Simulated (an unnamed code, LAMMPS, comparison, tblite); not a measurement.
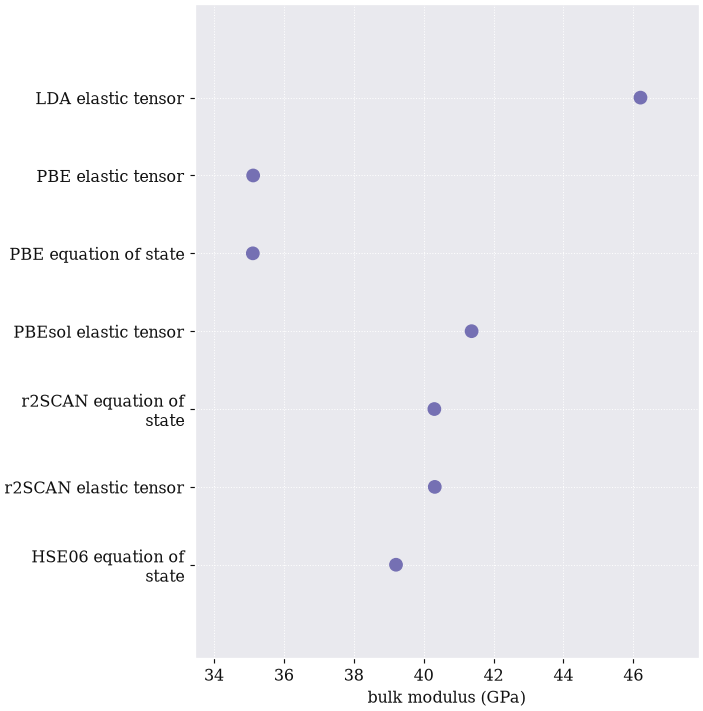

The plot gives the bulk modulus of CdTe (zincblende), space group F-43m (No. 216) by several levels of theory; the measured value is left out.

Cell as given: a = 4.533 Å, b = 4.533 Å, c = 4.533 Å, α = 60.00°, β = 60.00°, γ = 60.00°; 2 atoms.

Computed with the unnamed code: density functional and related methods for the ideal system with static nuclei, beside a published experiment.

The measurement: high-pressure XRD, equation-of-state fit; literature value for the parent compound.

Settings: LDA elastic tensor: 420 eV, k mesh 8×8×8, own relaxed cell; PBE elastic tensor: 420 eV, k mesh 10×10×10, own relaxed cell; PBE equation of state: 420 eV, k mesh 10×10×10; PBEsol elastic tensor: 420 eV, k mesh 8×8×8, own relaxed cell; r2SCAN equation of state: 500 eV, k mesh 8×8×8; r2SCAN elastic tensor: 500 eV, k mesh 8×8×8, own relaxed cell; HSE06 equation of state: 420 eV, k mesh 4×4×4.

Where a cell is printed it is the start; the values come from the cell relaxed at the level named.

What does the experiment give, and which level comes nearest?

Answer. The measured value is 42 ± 2 GPa. Within the uncertainty of the measurement: PBEsol elastic tensor; r2SCAN equation of state; r2SCAN elastic tensor. From nearest to farthest: PBEsol elastic tensor 41.37 (−1.5 %); r2SCAN elastic tensor 40.32 (−4.0 %); r2SCAN equation of state 40.31 (−4.0 %); HSE06 equation of state 39.21 (−6.6 %); LDA elastic tensor 46.21 (+10 %); PBE elastic tensor 35.12 (−16 %); PBE equation of state 35.11 (−16 %) (values in GPa). The measurement lies within the span of the levels.

Caveats: measured value quoted from an earlier experiment; about the measurement: literature HP-XRD value from an equation-of-state fit; depends on B0' (about 6.4 for CdTe); about the measurement and the calculation: same quantity of the same zincblende phase; room-temperature equation-of-state fit beside the static value, with the measured one depending on the B0′ chosen; runs made as convergence tests (coarser mesh, lower cutoff, thinner slab) are left out here.

Notes kept with the whole set of runs made for this paper; some concern runs or levels that aren't shown here:
- Levels with a program named in square brackets are cheap methods (force fields, semi-empirical and tight-binding models, small bases), run as shipped; force fields were fitted by their makers to measured properties of such substances, so their agreement is no prediction.
- The PBE, cutoff lowered to 240 eV run 'relax cell and atoms' ended as not converged.
- Cells, moduli and phonons were computed without spin-orbit coupling.
- The levels marked 'coarse k mesh' or 'cutoff lowered' are unconverged on purpose, to show what the saving costs.
- A check of the database entry that serves as start cell says: an axis about 1.1 % short against later determinations. It is no reference to that extent; relaxed levels don't depend on it.

Run times: 27 of the runs behind this took 0.43 s to 4.8 min of wall time each (median 11 s), on 1 to 4 threads of various AMD EPYC, Arm Neoverse and Intel Xeon processors (where recorded). Of these: PBEsol cell relaxation in the unnamed code, 5.6 s on 4 threads; LDA cell relaxation in the unnamed code, 9.2 s on 2 threads; PBE cell relaxation in the unnamed code (2 runs), 5.5 to 29 s each on one thread; PBE+D3(BJ) cell relaxation in the unnamed code, 30 s on one thread; LDA elastic-constant run in the unnamed code, 65 s on 2 threads; PBEsol elastic-constant run in the unnamed code, 4 min on one thread. The times give a sense of scale, and aren't a controlled comparison. Some hosts were shared, so the times are rough. The unnamed code was a development build.
